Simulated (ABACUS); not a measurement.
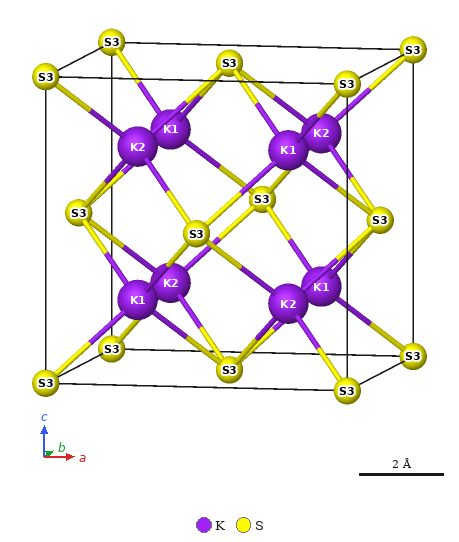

*The input geometry (ball-and-stick view of the cell 4 times as large as that of the calculation, set on its symmetry axes, seen slightly off an axis; atoms are numbered from 1 in the order of the input). An atom can appear more than once, as a periodic image.*

## Band-structure run of K$_{2}$S (part 1 of 2)

System: K$_{2}$S (Fm-3m, 3 atoms in the cell).
Method: Kohn-Sham DFT of a periodic cell, PBEsol, SPMS ONCV 1.0 PBE, no spin polarisation (ABACUS 3.10.1).

The structure derives from a Materials Project entry. It belongs to a series of runs on one base structure; here: bands on the converged density.

**Log**
```
ABACUS v3.10.1

               Atomic-orbital Based Ab-initio Computation at UStc

 ------------------------------------------------------------------------------------

 READING GENERAL INFORMATION
                           global_out_dir = OUT.K2S/
                           global_in_card = INPUT
                               pseudo_dir = ./
                              orbital_dir =
                                    DSIZE = 4
                                    GSIZE = 1

 READING UNITCELL INFORMATION
                                    ntype = 2
                  lattice constant (Bohr) = 1.88973
              lattice constant (Angstrom) = 1

 READING ATOM TYPE 1
                               atom label = K
                      L=0, number of zeta = 1
                      L=1, number of zeta = 1
                      L=2, number of zeta = 1
             number of atom for this type = 2

 READING ATOM TYPE 2
                               atom label = S
                      L=0, number of zeta = 1
                      L=1, number of zeta = 1
                      L=2, number of zeta = 1
             number of atom for this type = 1

                        TOTAL ATOM NUMBER = 3
DIRECT COORDINATES
    atom                   x                   y                   z     mag                  vx                  vy                  vz
taud_K1            0.2500000000        0.2500000000        0.2500000000  0.0000        0.0000000000        0.0000000000        0.0000000000
taud_K2            0.7500000000        0.7500000000        0.7500000000  0.0000        0.0000000000        0.0000000000        0.0000000000
taud_S1            0.0000000000        0.0000000000        0.0000000000  0.0000        0.0000000000        0.0000000000        0.0000000000

                          Volume (Bohr^3) = 687.501
                             Volume (A^3) = 101.877

 Lattice vectors: (Cartesian coordinate: in unit of a_0)
                   +0            +3.70694            +3.70694
             +3.70694                  +0            +3.70694
             +3.70694            +3.70694                  +0
 Reciprocal vectors: (Cartesian coordinate: in unit of 2 pi/a_0)
            -0.134882           +0.134882           +0.134882
            +0.134882           -0.134882           +0.134882
            +0.134882           +0.134882           -0.134882
 The esolver type has been set to : ksdft_pw

                PAO radial cut off (Bohr) = 7

 Read in pseudopotential file is 19_K_9_2.2_2.7_pbe_n_v1.0.upf
                     pseudopotential type = NC
          exchange-correlation functional = PBE
                 nonlocal core correction = 1
                        valence electrons = 9
                                     lmax = 2
                           number of zeta = 3
                     number of projectors = 6
                           L of projector = 0
                           L of projector = 0
                           L of projector = 1
                           L of projector = 1
                           L of projector = 2
                           L of projector = 2
 XC functional updated to : pbesol
          exchange-correlation functional = PBESOL
                PAO radial cut off (Bohr) = 7

 Read in pseudopotential file is 16_S_6_1.8_1.9_pbe_n_v1.0.upf
                     pseudopotential type = NC
          exchange-correlation functional = PBE
                 nonlocal core correction = 1
                        valence electrons = 6
                                     lmax = 2
                           number of zeta = 2
                     number of projectors = 6
                           L of projector = 0
                           L of projector = 0
                           L of projector = 1
                           L of projector = 1
                           L of projector = 2
                           L of projector = 2
 XC functional updated to : pbesol
          exchange-correlation functional = PBESOL
     initial pseudo atomic orbital number = 14

 SETUP THE ELECTRONS NUMBER
             electron number of element K = 9
       total electron number of element K = 18
             electron number of element S = 6
       total electron number of element S = 6
            AUTOSET number of electrons:  = 24
                           occupied bands = 12
                                   NBANDS = 22
                                   NLOCAL = 27

%%%%%%%%%%%%%%%%%%%%%%%%%%%%%%%%%%%%%%%%%%%%%%%%%%%%%%%%%%%%%%%%%%%%%%%%%%%%%%%%%%%%%%%%%%%%%%%%%%%%%%%%%%
 Warning: the number of valence electrons in pseudopotential > 1 for K: [Ar] 4s1
 Pseudopotentials with additional electrons can yield (more) accurate outcomes, but may be less efficient.
 If you're confident that your chosen pseudopotential is appropriate, you can safely ignore this warning.
%%%%%%%%%%%%%%%%%%%%%%%%%%%%%%%%%%%%%%%%%%%%%%%%%%%%%%%%%%%%%%%%%%%%%%%%%%%%%%%%%%%%%%%%%%%%%%%%%%%%%%%%%%

 SETUP THE PLANE WAVE BASIS
 energy cutoff for charge/potential (unit:Ry) = 296
            fft grid for charge/potential = [ 60, 60, 60 ]
                        fft grid division = [ 1, 1, 1 ]
        big fft grid for charge/potential = [ 60, 60, 60 ]
                                     nbxx = 216000
                                     nrxx = 216000

 SETUP PLANE WAVES FOR CHARGE/POTENTIAL
                    number of plane waves = 58887
                         number of sticks = 1993

 PARALLEL PW FOR CHARGE/POTENTIAL
     PROC   COLUMNS(POT)             PW
        1           1993          58887
 --------------- sum -------------------
        1           1993          58887
                            number of |g| = 493
                                  max |g| = 26.6894
                                  min |g| = 0

----------- Double Check Mixing Parameters Begin ------------
mixing_type: broyden
mixing_beta: 0.7
mixing_gg0: 1
mixing_gg0_min: 0.1
mixing_ndim: 8
----------- Double Check Mixing Parameters End ------------

 SETUP K-POINTS
                                    nspin = 1
                                   nkstot = 102
K-POINTS DIRECT COORDINATES
 KPOINTS    DIRECT_X    DIRECT_Y    DIRECT_Z  WEIGHT
       1  0.00000000  0.00000000  0.00000000  1.0000
       2  0.05000000  0.00000000  0.05000000  1.0000
       3  0.10000000  0.00000000  0.10000000  1.0000
       4  0.15000000  0.00000000  0.15000000  1.0000
       5  0.20000000  0.00000000  0.20000000  1.0000
       6  0.25000000  0.00000000  0.25000000  1.0000
       7  0.30000000  0.00000000  0.30000000  1.0000
       8  0.35000000  0.00000000  0.35000000  1.0000
       9  0.40000000  0.00000000  0.40000000  1.0000
      10  0.45000000  0.00000000  0.45000000  1.0000
      11  0.50000000  0.00000000  0.50000000  1.0000
      12  0.50000000  0.02500000  0.52500000  1.0000
      13  0.50000000  0.05000000  0.55000000  1.0000
      14  0.50000000  0.07500000  0.57500000  1.0000
      15  0.50000000  0.10000000  0.60000000  1.0000
      16  0.50000000  0.12500000  0.62500000  1.0000
      17  0.50000000  0.15000000  0.65000000  1.0000
      18  0.50000000  0.17500000  0.67500000  1.0000
      19  0.50000000  0.20000000  0.70000000  1.0000
      20  0.50000000  0.22500000  0.72500000  1.0000
      21  0.50000000  0.25000000  0.75000000  1.0000
      22  0.48750000  0.26250000  0.75000000  1.0000
      23  0.47500000  0.27500000  0.75000000  1.0000
      24  0.46250000  0.28750000  0.75000000  1.0000
      25  0.45000000  0.30000000  0.75000000  1.0000
      26  0.43750000  0.31250000  0.75000000  1.0000
      27  0.42500000  0.32500000  0.75000000  1.0000
      28  0.41250000  0.33750000  0.75000000  1.0000
      29  0.40000000  0.35000000  0.75000000  1.0000
      30  0.38750000  0.36250000  0.75000000  1.0000
[... 72 further k points ...]

           k-point number in this process = 26
       minimum distributed K point number = 25

[... K-POINTS CARTESIAN COORDINATES: 26 rows ...]

[... K-POINTS DIRECT COORDINATES: 26 rows ...]

 SETUP PLANE WAVES FOR WAVE FUNCTIONS
     energy cutoff for wavefunc (unit:Ry) = 74
              fft grid for wave functions = [ 60, 60, 60 ]
                    number of plane waves = 8801
                         number of sticks = 559

 PARALLEL PW FOR WAVE FUNCTIONS
     PROC   COLUMNS(POT)             PW
        1            559           8801
 --------------- sum -------------------
        1            559           8801

 SETUP NONLOCAL PSEUDOPOTENTIALS IN PLANE WAVE BASIS
 K non-local projectors:
 projector 1 L=0
 projector 2 L=0
 projector 3 L=1
 projector 4 L=1
 projector 5 L=2
 projector 6 L=2
 S non-local projectors:
 projector 1 L=0
 projector 2 L=0
 projector 3 L=1
 projector 4 L=1
 projector 5 L=2
 projector 6 L=2
      TOTAL NUMBER OF NONLOCAL PROJECTORS = 54

 Init Non-Local PseudoPotential table :
 Init Non-Local-Pseudopotential done.

                                     npwx = 7439

 Make real space PAO into reciprocal space.
       max mesh points in Pseudopotential = 701
     dq(describe PAO in reciprocal space) = 0.01
                                    max q = 1037

 number of pseudo atomic orbitals for K is 3
WARNING: norm of atomic wavefunction # 2 of atomic type K is 0.999999, renormalized
WARNING: norm of atomic wavefunction # 3 of atomic type K is 0.923641, renormalized

 number of pseudo atomic orbitals for S is 2
WARNING: norm of atomic wavefunction # 1 of atomic type S is 0.999996, renormalized
WARNING: norm of atomic wavefunction # 2 of atomic type S is 0.999693, renormalized

 -------------------------------------------
 NONSELF-CONSISTENT
 -------------------------------------------
                                 init_chg = file
 try to read charge from file
 Read in the charge density: OUT.K2S//K2S-CHARGE-DENSITY.restart

 PW ALGORITHM --------------- ION=   1  ELEC=   1--------------------------------

 k(1/102) Iter steps (avg)=16 threshold=1e-07

 k(2/102) Iter steps (avg)=17 threshold=1e-07

 k(3/102) Iter steps (avg)=17 threshold=1e-07

 k(4/102) Iter steps (avg)=17 threshold=1e-07
 k(5/102) Iter steps (avg)=30 threshold=1e-07
 k(6/102) Iter steps (avg)=16 threshold=1e-07
 k(7/102) Iter steps (avg)=16 threshold=1e-07
 k(8/102) Iter steps (avg)=48 threshold=1e-07
 k(9/102) Iter steps (avg)=47 threshold=1e-07
 k(10/102) Iter steps (avg)=53 threshold=1e-07
 k(11/102) Iter steps (avg)=25 threshold=1e-07
 k(12/102) Iter steps (avg)=33 threshold=1e-07
 k(13/102) Iter steps (avg)=33 threshold=1e-07
 k(14/102) Iter steps (avg)=33 threshold=1e-07
 k(15/102) Iter steps (avg)=46 threshold=1e-07
 k(16/102) Iter steps (avg)=26 threshold=1e-07
 k(17/102) Iter steps (avg)=29 threshold=1e-07
 k(18/102) Iter steps (avg)=28 threshold=1e-07
 k(19/102) Iter steps (avg)=20 threshold=1e-07
 k(20/102) Iter steps (avg)=16 threshold=1e-07
 k(21/102) Iter steps (avg)=29 threshold=1e-07
 k(22/102) Iter steps (avg)=16 threshold=1e-07
 k(23/102) Iter steps (avg)=19 threshold=1e-07
 k(24/102) Iter steps (avg)=20 threshold=1e-07
 k(25/102) Iter steps (avg)=30 threshold=1e-07
 k(26/102) Iter steps (avg)=27 threshold=1e-07
[... levels at 26 k points of this process ...]

 Density error is 0.00000000000
                          Error Threshold = 1.00000000000e-07
```

The ABACUS run behind this: 3 atoms in its input, one SCF iteration, on 4 MPI ranks of Intel Xeon 6975P-C (Granite Rapids). Command: `OMP_NUM_THREADS=1 mpirun -np 4 abacus > log`.
